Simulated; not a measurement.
**Phonon calculation of HfO$_{2}$ (part 1 of 2)**

HfO$_{2}$ (P2₁/c, 12 atoms in the cell), computed with DFT PBEsol, scalar-relativistic, plane waves, PAW, no spin polarisation.

The structure derives from an entry of the Crystallography Open Database. It belongs to a series of runs on one base structure; here: zone-centre phonons and field response.

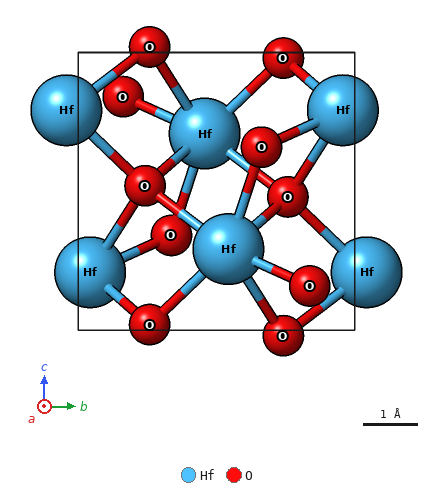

The structure as given in the input (ball-and-stick view of the cell of the calculation, along the a axis). Near neighbours in the crystal (not all of them lie inside the picture): Hf has 7 O at 2.04 to 2.23 Å; O has 4 Hf at 2.14 to 2.23 Å; O has 3 Hf at 2.04 to 2.13 Å.

Input:
```yaml
crystal:
  lattice:
    - [5.0959284561, 0.0, -0.0127880011]
    - [0.0, 5.1767654625, 0.0]
    - [-0.8679875848, 0.0, 5.1992140936]
  atoms:
    - { symbol: Hf, position: [0.2771437132, 0.0429726381, 0.208174209] }
    - { symbol: Hf, position: [0.7228562868, 0.5429726381, 0.291825791] }
    - { symbol: Hf, position: [0.7228562868, 0.9570273619, 0.791825791] }
    - { symbol: Hf, position: [0.2771437132, 0.4570273619, 0.708174209] }
    - { symbol: O, position: [0.4471517199, 0.7581645475, 0.479967587] }
    - { symbol: O, position: [0.5528482801, 0.2581645475, 0.020032413] }
    - { symbol: O, position: [0.5528482801, 0.2418354525, 0.520032413] }
    - { symbol: O, position: [0.4471517199, 0.7418354525, 0.979967587] }
    - { symbol: O, position: [0.0711581975, 0.3372019013, 0.3409903842] }
    - { symbol: O, position: [0.9288418025, 0.8372019013, 0.1590096158] }
    - { symbol: O, position: [0.9288418025, 0.6627980987, 0.6590096158] }
    - { symbol: O, position: [0.0711581975, 0.1627980987, 0.8409903842] }
basis:
  ecutwfc: 420
kpoints:
  mp_grid: { grid: [6, 6, 6] }
hamiltonian:
  xc: pbesol
scf:
  occupations: { method: fixed }
output:
  eigenvalues: true
phonons:
  method: dfpt
  dielectric: true
  rigid_motions: translations
```

Run on 4 threads of Arm Neoverse V1, 24 GiB of memory available, shared host.

Launch command:
```bash
dft run input.yaml --threads 4 --pin off --max-ram 12288MiB --backend cpu --events-out ev --progress --plain --runs-dir out
```

Log:
```
Engine: dft, aarch64-unknown-linux-gnu
Pseudopotentials: kind: paw
Pseudopotential: Hf, paw, valence charge 26, recommended cutoff 420 eV (normal), Hf.paw
Pseudopotential: O, paw, valence charge 6, recommended cutoff 420 eV (normal), O.paw
Functional definition: PBEsol
  exchange = pbesol_x
  correlation = pbesol_c
Crystal: 12 atoms, lattice volume = 137.100 Å³
Basis set: ecut = 420 eV, 2685 PW (Γ), exchange–correlation on 72×72×72 points (8 copies of the dense FFT grid, shifted against one another)
Bands: 92, of which v1, the nominal top of the filled ones, is band 76 counted from 1 (75 counted from 0)
Symmetry: 4 space group operations
k-points: 112 of 216 (irreducible under 1 space group operation, time reversal used)
Non-local potential: Hf, projectors of the file, l = 0: 3, l = 1: 2, l = 2: 2, l = 3: 3
Non-local potential: O, projectors of the file, l = 0: 2, l = 1: 2, l = 2: 1
PAW form: soft (Blöchl's): semilocal exchange-correlation on the pseudo side does not see the compensation charge
PAW frozen core: Hf, regenerated for the run's functional, and the local potential with it (the file was generated under x = pbe(κ = 0.804, μ = 0.2195149727645171), c = pbe(β = 0.06672455060314922))
PAW frozen core: O, regenerated for the run's functional, and the local potential with it (the file was generated under x = pbe(κ = 0.804, μ = 0.2195149727645171), c = pbe(β = 0.06672455060314922))
PAW one-centre angular grid: Hf, 590 points (default); XC on 64 Gauss nodes
PAW one-centre angular grid: O, 110 points (default); XC on 64 Gauss nodes
Initial density: superposition of atomic densities (neutral atoms: chi_scale 0, normalization atom), corrected by the library's trained network
Initial wavefunctions: pseudopotential atomic-orbital guess
Functional: x = pbesol(κ = 0.804, μ = 0.12345679012345678), c = pbesol(β = 0.046)
SCF iter   1: F=—  HF=-66901.251975 eV  |F-HF|=—  |Δ(HF+E_count)|=         —  Δρ=1.89e-2  dr2=3.98e-1  ethr=1.77e-3  ⟨swp⟩=4.6  Hψ=28727  notcnv=0  defer=1345
preconditioner: auto → Resta (q_TF=auto, 2.776 Å⁻¹)  ε∞=5.4  [insulator: Δε(μ)=3.755 eV  Ē_g=18.109 eV  n_scr=48 (ndim 8)  ℏωp=38.1 eV  f_vac=0.074  ε∞_Penn≈5.4]
SCF iter   2: F=—  HF=-66901.151520 eV  |F-HF|=—  |Δ(HF+E_count)|=   1.00e-1  Δρ=3.02e-3  dr2=4.63e-3  ethr=2.62e-4  ⟨swp⟩=2.0  Hψ=18467  notcnv=0  defer=1554
SCF iter   3: F=—  HF=-66901.151707 eV  |F-HF|=—  |Δ(HF+E_count)|=   1.87e-4  Δρ=1.53e-3  dr2=1.62e-3  ethr=3.05e-6  ⟨swp⟩=2.0  Hψ=15668  notcnv=0  defer=1568
SCF iter   4: F=—  HF=-66901.152217 eV  |F-HF|=—  |Δ(HF+E_count)|=   5.10e-4  Δρ=6.38e-4  dr2=3.81e-4  ethr=1.06e-6  ⟨swp⟩=2.0  Hψ=17889  notcnv=0  defer=1565
SCF iter   5: F=—  HF=-66901.152078 eV  |F-HF|=—  |Δ(HF+E_count)|=   1.38e-4  Δρ=1.48e-4  dr2=2.79e-5  ethr=2.51e-7  ⟨swp⟩=2.8  Hψ=21532  notcnv=0  defer=1094
SCF iter   6: F=—  HF=-66901.152089 eV  |F-HF|=—  |Δ(HF+E_count)|=   1.10e-5  Δρ=2.92e-5  dr2=1.42e-6  ethr=1.84e-8  ⟨swp⟩=2.0  Hψ=17722  notcnv=0  defer=1094
SCF iter   7: F=—  HF=-66901.152091 eV  |F-HF|=—  |Δ(HF+E_count)|=   1.96e-6  Δρ=2.47e-5  dr2=7.08e-7  ethr=9.37e-10  ⟨swp⟩=2.0  Hψ=17739  notcnv=0  defer=1094
SCF iter   8: F=—  HF=-66901.152091 eV  |F-HF|=—  |Δ(HF+E_count)|=   9.49e-8  Δρ=6.06e-6  dr2=5.52e-8  ethr=4.66e-10  ⟨swp⟩=2.0  Hψ=15930  notcnv=0  defer=1094
SCF iter   9: F=—  HF=-66901.152091 eV  |F-HF|=—  |Δ(HF+E_count)|=   2.80e-8  Δρ=1.85e-6  dr2=6.72e-9  ethr=3.63e-11  ⟨swp⟩=2.0  Hψ=17722  notcnv=0  defer=1094
SCF iter  10: F=—  HF=-66901.152091 eV  |F-HF|=—  |Δ(HF+E_count)|=   2.33e-9  Δρ=4.30e-7  dr2=2.68e-10  ethr=4.42e-12  ⟨swp⟩=2.0  Hψ=15120  notcnv=0  defer=1094
SCF iter  11: F=-66901.152091 eV  HF=-66901.152091 eV  |F-HF|=2.91e-11  |Δ(HF+E_count)|=  2.18e-10  Δρ=1.87e-7  dr2=4.77e-11  ethr=1.00e-12  ⟨swp⟩=13.1  Hψ=63898  notcnv=0
SCF 1 converged in 11 iterations: F = -66901.152091 eV  dr2 = 4.77e-11
  greatest PAW one-centre occupation: 0.999 electrons in one spin orbital (limit 2), on the Hf atom at site 2 (counted from 0), in its partial waves of l = 3
```

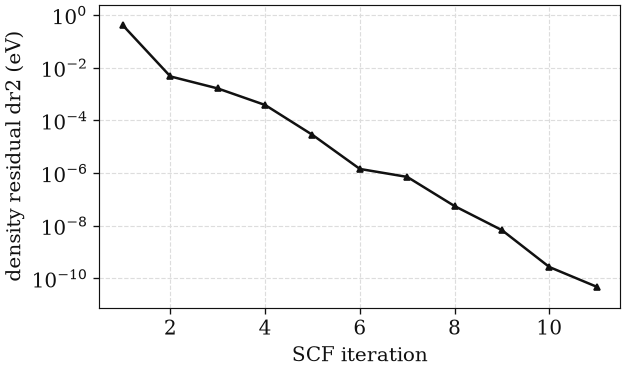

Convergence of the self-consistent field: density residual dr2 against the SCF iteration. The residual falls at every step.

```
NSCF: frozen V_eff on 2 k-points
DFPT response loops at Γ: preconditioner auto → Resta (q_TF=auto, 2.776 Å⁻¹)  ε∞=3.9 (no band partly filled); β = 1.00, the filter's whole step (`scf.mixing.beta` (0.50) is not read by the response loops at its default; to damp them type it under 1.00, their step now; it binds the ground state too); Broyden in place of MSR1
SCF converged after 11 iterations
Free energy (F): -66901.152091 eV
Harris-Foulkes:  -66901.152091 eV  (|F-HF|=2.91e-11)
Internal energy: -66901.152091 eV  (E = F + TS)
E sigma→0 (E₀):  -66901.152091 eV
Fermi energy:    14.169877 eV
--- Per-component energies (eV) ---
  E_band       = 21.365867
  E_kinetic    = 3087.583330
  E_local      = -24508.302975  (includes V_loc(G=0)·N_el)
  E_nonlocal   = -4561.863506
  E_hartree    = 11209.048106
  E_xc         = -1774.188382
  E_vxc        = -1812.884412  (∫ρ·V_xc dr)
  E_paw        = -28447.484926  (= ΣΔE_a)
  E_vpaw       = 5398.717418  (= ΣTr[D̂ρ^β])
  E_aug_tail   = 0.019764  (compensation charges beyond the density's cutoff)
  E_ewald      = -21911.250171
  E_core_change = 5.286670  (= ΣΔE_core)
  E_smearing   = -0.000000  (= −TS)
  E_closure    = 0.000000  (closes the sum)
  Σ components = -66901.152091   (vs F -66901.152091, Δ=0.00e0)
--- Band table (eV; the first three rows and the last of 112) ---
  k-point 0: bands = ["-46.0697", "-46.0481", "-46.0448", "-46.0439", "-15.2182", "-15.1856", "-15.1622", "-14.9500", "-14.8877", "-14.8510", "-14.8157", "-14.7824", "-14.7498", "-14.7388", "-14.6884", "-14.6313", "-3.9314", "-2.5580", "-2.3889", "-2.3862", "-1.8671", "-1.8374", "-1.7029", "-1.5992", "4.0399", "4.0504", "4.0536", "4.0537", "4.0616", "4.0633", "4.0697", "4.0739", "4.0753", "4.0754", "4.0792", "4.0817", "4.0820", "4.0822", "4.0871", "4.0895", "4.0964", "4.0971", "4.0997", "4.1030", "4.1049", "4.1142", "4.1144", "4.1246", "4.1312", "4.1472", "4.1575", "4.1885", "8.5855", "8.6556", "9.2343", "9.4440", "9.5343", "9.8883", "10.7340", "11.0181", "11.1450", "11.3266", "11.3849", "11.5791", "12.0792", "12.2290", "12.2617", "12.2791", "12.4942", "13.0108", "13.0272", "13.1227", "13.5920", "13.6677", "13.9874", "14.1699", "18.6137", "19.2568", "19.3461", "19.6594", "19.8538", "20.0443", "20.2755", "20.6020", "20.7021", "20.9236", "21.4267", "21.6339", "21.8727", "22.2318", "22.5331", "22.9577"]
  k-point 1: bands = ["-46.0681", "-46.0491", "-46.0448", "-46.0444", "-15.1999", "-15.1558", "-15.1481", "-14.9740", "-14.9068", "-14.8395", "-14.8118", "-14.7968", "-14.7501", "-14.7328", "-14.6931", "-14.6615", "-3.8183", "-2.5301", "-2.4268", "-2.3786", "-1.9430", "-1.8313", "-1.7507", "-1.6136", "4.0391", "4.0487", "4.0514", "4.0552", "4.0588", "4.0635", "4.0737", "4.0738", "4.0751", "4.0768", "4.0784", "4.0785", "4.0812", "4.0859", "4.0861", "4.0940", "4.0945", "4.0958", "4.0996", "4.1037", "4.1050", "4.1081", "4.1210", "4.1235", "4.1330", "4.1464", "4.1554", "4.1824", "8.6606", "8.8034", "9.4238", "9.4848", "9.6579", "9.9527", "10.6114", "10.9431", "10.9739", "11.2225", "11.5173", "11.6452", "11.8681", "12.0939", "12.3236", "12.4115", "12.5012", "12.8195", "12.9208", "13.2416", "13.3959", "13.6288", "13.8869", "14.0843", "18.6627", "19.1510", "19.2486", "19.7816", "19.9683", "20.0537", "20.5811", "20.6439", "20.7480", "21.0389", "21.3161", "21.6416", "22.0373", "22.2522", "22.4237", "23.0180"]
  k-point 2: bands = ["-46.0640", "-46.0528", "-46.0449", "-46.0448", "-15.1478", "-15.1116", "-15.0791", "-15.0096", "-14.9779", "-14.8470", "-14.8033", "-14.7973", "-14.7601", "-14.7300", "-14.7196", "-14.7048", "-3.5068", "-2.6554", "-2.4600", "-2.3748", "-1.9706", "-1.8510", "-1.8409", "-1.6746", "4.0373", "4.0416", "4.0553", "4.0562", "4.0576", "4.0649", "4.0679", "4.0716", "4.0761", "4.0775", "4.0789", "4.0817", "4.0832", "4.0839", "4.0871", "4.0908", "4.0933", "4.0971", "4.0981", "4.0992", "4.1105", "4.1136", "4.1237", "4.1283", "4.1358", "4.1438", "4.1499", "4.1661", "8.8985", "9.2215", "9.4992", "9.7342", "10.0850", "10.2428", "10.2786", "10.5432", "10.6573", "11.3083", "11.5243", "11.5856", "11.7578", "11.8628", "12.1217", "12.3346", "12.5850", "12.7301", "12.8093", "13.1037", "13.3896", "13.5741", "13.6637", "13.8509", "18.7538", "18.9799", "19.2862", "19.5692", "20.1365", "20.2829", "20.7610", "20.8822", "21.0762", "21.1509", "21.3702", "21.7113", "22.0815", "22.3145", "22.6154", "23.0218"]
```

Timing: the PBEsol phonon run behind this took 20 min of wall time on 4 threads of Arm Neoverse V1. The machine was shared, and the program was a development build.
